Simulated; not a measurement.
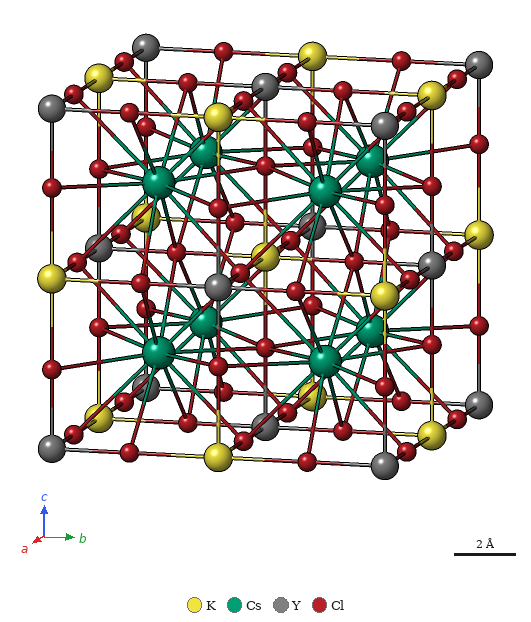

Figure 1. The structure (ball-and-stick view of the cell 4 times as large as that of the calculation, set on its symmetry axes, seen slightly off an axis). An atom can appear more than once, as a periodic image.

# Run report: Cs2KYCl6, single-point calculation

- system: Cs2KYCl6 (10 atoms in the cell)
- method: DFT LDA, scalar-relativistic, plane waves, PAW, no spin polarisation

The structure derives from a Materials Project entry. Figures and captions count atoms from 1; the log counts them from 0 in places.

**The program's output**
```
Engine: dft, aarch64-unknown-linux-gnu
Pseudopotentials: kind: paw
Pseudopotential: K, paw, valence charge 9, recommended cutoff 420 eV (normal), K.paw
Pseudopotential: Cs, paw, valence charge 9, recommended cutoff 420 eV (normal), Cs.paw
Pseudopotential: Y, paw, valence charge 11, recommended cutoff 420 eV (normal), Y.paw
Pseudopotential: Cl, paw, valence charge 7, recommended cutoff 420 eV (normal), Cl.paw
Functional definition: SPW92
  exchange = slater_x
  correlation = pw_c
Crystal: 10 atoms, lattice volume = 366.011 Å³
Basis set: ecut = 420 eV, 7239 PW (Γ)
Bands: 50, of which v1, the nominal top of the filled ones, is band 40 counted from 1 (39 counted from 0)
Symmetry: 48 space group operations
Space group: Fm-3m (ITA 225), of the structure as read, at distance tolerance 7.2e-5 Å
k-points: 8 of 64
Non-local potential: K, projectors of the file, l = 0: 3, l = 1: 2, l = 2: 2
Non-local potential: Cs, projectors of the file, l = 0: 3, l = 1: 2, l = 2: 2, l = 3: 2
Non-local potential: Y, projectors of the file, l = 0: 3, l = 1: 2, l = 2: 2, l = 3: 1
Non-local potential: Cl, projectors of the file, l = 0: 2, l = 1: 2, l = 2: 2
PAW form: soft (Blöchl's): semilocal exchange-correlation on the pseudo side does not see the compensation charge
PAW frozen core: K, regenerated for the run's functional, and the local potential with it (the file was generated under x = pbe(κ = 0.804, μ = 0.2195149727645171), c = pbe(β = 0.06672455060314922))
PAW frozen core: Cs, regenerated for the run's functional, and the local potential with it (the file was generated under x = pbe(κ = 0.804, μ = 0.2195149727645171), c = pbe(β = 0.06672455060314922))
PAW frozen core: Y, regenerated for the run's functional, and the local potential with it (the file was generated under x = pbe(κ = 0.804, μ = 0.2195149727645171), c = pbe(β = 0.06672455060314922))
PAW frozen core: Cl, regenerated for the run's functional, and the local potential with it (the file was generated under x = pbe(κ = 0.804, μ = 0.2195149727645171), c = pbe(β = 0.06672455060314922))
PAW one-centre angular grid: K, 110 points (default); XC on 64 Gauss nodes
PAW one-centre angular grid: Cs, 194 points (default); XC on 64 Gauss nodes
PAW one-centre angular grid: Y, 590 points (default); XC on 64 Gauss nodes
PAW one-centre angular grid: Cl, 110 points (default); XC on 64 Gauss nodes
Initial density: superposition of atomic densities (neutral atoms: chi_scale 0, normalization atom), corrected by the library's trained network
Initial wavefunctions: pseudopotential atomic-orbital guess
Functional: x = slater, c = lda
SCF iter   1: F=—  HF=-22537.251040 eV  |F-HF|=—  |Δ(HF+E_count)|=         —  Δρ=5.40e-3  dr2=1.26e-1  ethr=1.77e-3  ⟨swp⟩=10.5  Hψ=1847  notcnv=0
preconditioner: auto → Resta (q_TF=auto, 2.118 Å⁻¹)  ε∞=3.1  [insulator: Δε(μ)=4.550 eV  Ē_g=11.011 eV  σ=0.050 eV  W_gap=1.00  n_scr=58 (ndim 8)  ℏωp=15.8 eV  f_vac=0.079  D(μ)=0.00/eV (n_scr^D=0)  ε∞_Penn≈3.1]
SCF iter   2: F=—  HF=-22537.218988 eV  |F-HF|=—  |Δ(HF+E_count)|=   3.21e-2  Δρ=2.59e-3  dr2=1.81e-2  ethr=1.58e-4  ⟨swp⟩=2.4  Hψ=682  notcnv=0  defer=23
SCF iter   3: F=—  HF=-22537.214164 eV  |F-HF|=—  |Δ(HF+E_count)|=   4.82e-3  Δρ=7.15e-4  dr2=1.69e-3  ethr=2.26e-5  ⟨swp⟩=3.0  Hψ=622  notcnv=0  defer=5
automatic band count: iteration 3 solves 46 bands in place of 50: the levels show a gap, and the empty bands left out lie too high to hold charge; the band table lists the bands solved (type scf.n_extra_bands for more)
SCF iter   4: F=—  HF=-22537.213904 eV  |F-HF|=—  |Δ(HF+E_count)|=   2.60e-4  Δρ=9.87e-5  dr2=4.85e-5  ethr=2.11e-6  ⟨swp⟩=2.0  Hψ=592  notcnv=0  defer=5
SCF iter   5: F=—  HF=-22537.213831 eV  |F-HF|=—  |Δ(HF+E_count)|=   7.34e-5  Δρ=3.07e-5  dr2=4.56e-6  ethr=6.06e-8  ⟨swp⟩=2.2  Hψ=539  notcnv=0  defer=5
SCF iter   6: F=—  HF=-22537.213832 eV  |F-HF|=—  |Δ(HF+E_count)|=   1.43e-6  Δρ=5.64e-6  dr2=2.74e-7  ethr=5.71e-9  ⟨swp⟩=2.0  Hψ=623  notcnv=0  defer=5
SCF iter   7: F=-22537.213832 eV  HF=-22537.213832 eV  |F-HF|=2.77e-9  |Δ(HF+E_count)|=   5.02e-8  Δρ=1.49e-6  dr2=1.60e-8  ethr=1.25e-10  ⟨swp⟩=11.6  Hψ=1592  notcnv=0
SCF 1 converged in 7 iterations: F = -22537.213832 eV  dr2 = 1.60e-8
  greatest PAW one-centre occupation: 0.992 electrons in one spin orbital (limit 2), on the Y atom at site 3 (counted from 0), in its partial waves of l = 0
```

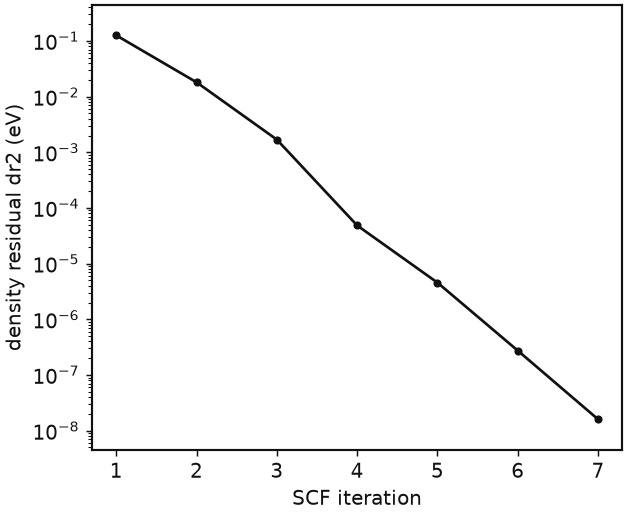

Figure 2. Convergence of the self-consistent field: density residual dr2 against the SCF iteration. The residual falls at every step.

```
SCF converged after 7 iterations
Free energy (F): -22537.213832 eV
Harris-Foulkes:  -22537.213832 eV  (|F-HF|=2.77e-9)
Internal energy: -22537.213832 eV  (E = F + TS)
E sigma→0 (E₀):  -22537.213832 eV
Fermi energy:    3.193878 eV
--- Per-component energies (eV) ---
  E_band       = -582.833187
  E_kinetic    = 1805.401256
  E_local      = -3939.152027  (includes V_loc(G=0)·N_el)
  E_nonlocal   = 314.597375
  E_hartree    = 1350.404845
  E_xc         = -1284.375373
  E_vxc        = -1342.217507  (∫ρ·V_xc dr)
  E_paw        = -17023.991924  (= ΣΔE_a)
  E_vpaw       = -122.273358  (= ΣTr[D̂ρ^β])
  E_aug_tail   = 0.000590  (compensation charges beyond the density's cutoff)
  E_ewald      = -3762.369722
  E_core_change = 2.271149  (= ΣΔE_core)
  E_smearing   = -0.000000  (= −TS)
  E_closure    = 0.000000  (closes the sum)
  Σ components = -22537.213832   (vs F -22537.213832, Δ=0.00e0)
--- Forces (eV/Å), atoms counted from 1 ---
  atom   1  K      0.00000000    -0.00000000     0.00000000
  atom   2  Cs     0.00000000    -0.00000000    -0.00000000
  atom   3  Cs     0.00000000     0.00000000     0.00000000
  atom   4  Y     -0.00000000     0.00000000     0.00000000
  atom   5  Cl    -0.21798654    -0.00000000    -0.00000000
  atom   6  Cl    -0.00000000     0.00000000    -0.21798654
  atom   7  Cl     0.21798654     0.00000000     0.00000000
  atom   8  Cl     0.00000000    -0.21798654     0.00000000
  atom   9  Cl    -0.00000000     0.21798654    -0.00000000
  atom  10  Cl     0.00000000     0.00000000     0.21798654
  max |Σ_I F_I| component: 1.67e-16 eV/Å
--- Stress (GPa, compression-positive) ---
       -2.581802       0.000000       0.000000
        0.000000      -2.581802       0.000000
        0.000000      -0.000000      -2.581802
  P = ⅓ Tr σ = -2.5818 GPa (-25.818 kbar)
--- Band table (eV; the first three rows and the last of 8) ---
  k-point 0: bands = ["-39.4547", "-26.0815", "-19.5559", "-19.5559", "-19.5559", "-18.4899", "-18.4854", "-11.7460", "-11.4914", "-11.4914", "-11.4753", "-11.4753", "-11.4753", "-9.7403", "-9.7403", "-9.7403", "-5.2643", "-5.2643", "-5.2643", "-5.2066", "-5.2066", "-5.2066", "-1.4242", "-0.6307", "-0.6307", "-0.4765", "-0.4765", "-0.4765", "-0.3568", "-0.3568", "-0.3568", "0.4008", "0.4008", "0.4008", "0.6232", "0.6232", "0.6232", "0.8578", "0.8578", "0.8578", "5.5293", "5.8406", "5.8406", "5.8406", "6.9709", "6.9709"]
  k-point 1: bands = ["-39.4547", "-26.0815", "-19.5559", "-19.5559", "-19.5559", "-18.4891", "-18.4860", "-11.7580", "-11.5478", "-11.5478", "-11.4607", "-11.4162", "-11.4162", "-9.7516", "-9.7441", "-9.7441", "-5.2499", "-5.2499", "-5.2328", "-5.2089", "-5.2089", "-5.1938", "-1.2867", "-0.6202", "-0.6202", "-0.5095", "-0.4663", "-0.4302", "-0.4302", "-0.3113", "-0.3113", "0.3023", "0.3023", "0.3631", "0.4469", "0.5699", "0.5699", "0.7696", "0.7696", "0.8033", "5.8954", "5.9713", "5.9713", "6.0529", "7.2797", "7.2797"]
  k-point 2: bands = ["-39.4547", "-26.0815", "-19.5560", "-19.5559", "-19.5559", "-18.4875", "-18.4874", "-11.7691", "-11.5734", "-11.5734", "-11.4469", "-11.3879", "-11.3879", "-9.7629", "-9.7480", "-9.7480", "-5.2251", "-5.2251", "-5.2216", "-5.2216", "-5.1925", "-5.1890", "-1.0987", "-0.6218", "-0.6109", "-0.6109", "-0.4925", "-0.3618", "-0.3618", "-0.2630", "-0.2630", "0.0633", "0.1822", "0.1822", "0.5140", "0.5288", "0.5288", "0.6715", "0.6715", "0.7277", "6.0069", "6.0958", "6.0958", "6.9510", "6.9829", "7.8722"]
  k-point 7: bands = ["-39.4547", "-26.0815", "-19.5559", "-19.5559", "-19.5559", "-18.4874", "-18.4874", "-11.7312", "-11.5375", "-11.5340", "-11.4792", "-11.4792", "-11.4026", "-9.7529", "-9.7395", "-9.7395", "-5.2189", "-5.2136", "-5.2117", "-5.2117", "-5.1875", "-5.1848", "-1.1103", "-0.9059", "-0.6178", "-0.5194", "-0.5194", "-0.3365", "-0.2757", "-0.2438", "-0.2438", "0.2554", "0.2554", "0.3251", "0.3795", "0.3795", "0.4051", "0.4824", "0.7080", "0.7080", "6.0892", "6.0892", "6.2934", "7.1970", "7.5456", "7.5456"]
--- Bader charges: 10 sites ---
  site symbol  charge [e]  shift [e]
     0      K      0.8254     0.0000
     1     Cs      0.8875     0.0000
     2     Cs      0.8875     0.0000
     3      Y      2.0616     0.0001
     4     Cl     -0.7770     0.0000
     5     Cl     -0.7770     0.0000
     6     Cl     -0.7770     0.0000
     7     Cl     -0.7770     0.0000
     8     Cl     -0.7770     0.0000
     9     Cl     -0.7770     0.0000
  estimated error of the sums over rays = 4.9e-4 e
```

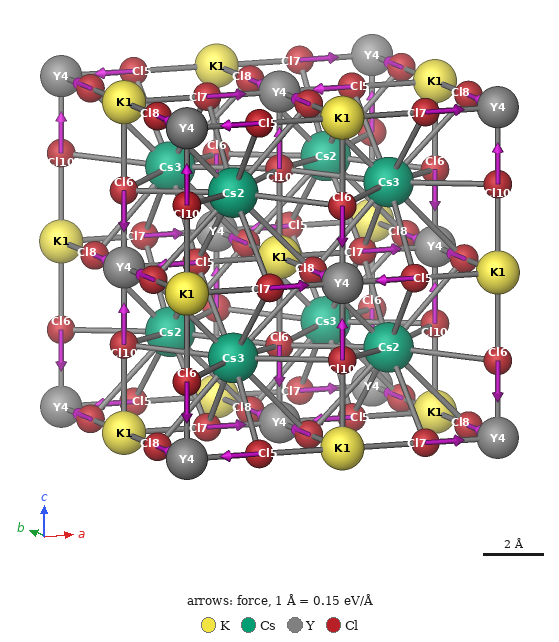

Figure 3. Forces on the atoms as pink arrows (ball-and-stick view of the cell 4 times as large as that of the calculation, set on its symmetry axes, seen slightly off an axis; atoms are numbered from 1 in the order of the input). The largest act on all 6 Cl atoms (0.22 eV/Å). The geometry is not a stationary point of this energy.

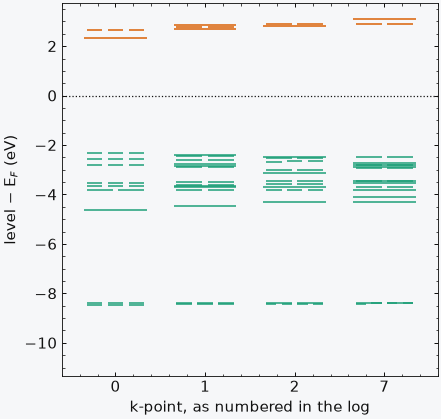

Figure 4. Kohn–Sham levels near the Fermi level (dotted) at the few k-points that the log prints; levels within 0.02 eV of each other stand side by side. Among these points the highest filled and lowest empty levels are 4.67 eV apart, which is the gap on the mesh.

This output came from the following input.

**Input file**
```yaml
crystal:
  lattice:
    - [0.0, 5.677466, 5.677466]
    - [5.677466, 0.0, 5.677466]
    - [5.677466, 5.677466, 0.0]
  atoms:
    - { symbol: K, position: [0.5, 0.5, 0.5] }
    - { symbol: Cs, position: [0.75, 0.75, 0.75] }
    - { symbol: Cs, position: [0.25, 0.25, 0.25] }
    - { symbol: "Y", position: [0.0, 0.0, 0.0] }
    - { symbol: Cl, position: [0.767081, 0.232919, 0.232919] }
    - { symbol: Cl, position: [0.232919, 0.232919, 0.767081] }
    - { symbol: Cl, position: [0.232919, 0.767081, 0.767081] }
    - { symbol: Cl, position: [0.232919, 0.767081, 0.232919] }
    - { symbol: Cl, position: [0.767081, 0.232919, 0.767081] }
    - { symbol: Cl, position: [0.767081, 0.767081, 0.232919] }
basis:
  ecutwfc: 420
  fft_grid_basis: typed
kpoints:
  mp_grid: { grid: [4, 4, 4] }
hamiltonian:
  xc: lda
  pseudopotentials: { kind: paw }
scf:
  occupations: { method: gaussian, width: 0.05 }
output:
  forces: true
  stress: true
  eigenvalues: true
  bader: true
  write_density: true
  volumetric_format: npy
```

Run as:
```bash
dft run input.yaml --threads 2 --pin off --max-ram 4096MiB --backend cpu --events-out ev --progress --plain --runs-dir out
```

**Results in brief**

| quantity | value |
| --- | --- |
| outcome | converged |
| space group (tolerance 0.01 Å) | Fm-3m (225) |
| electrons treated | 80 |
| free energy | −22537.2138 eV |
| Fermi energy | 3.194 eV |
| gap on the k-point mesh | 4.67 eV |
| pressure | −2.58 GPa |
| largest force (length of the vector) | 0.218 eV/Å |
| hardware | 2 threads of Arm Neoverse N1, 98 GiB of memory available, shared host |
| wall time | 46 s (CPU time 92 s) |
| peak memory | 0.64 GiB |
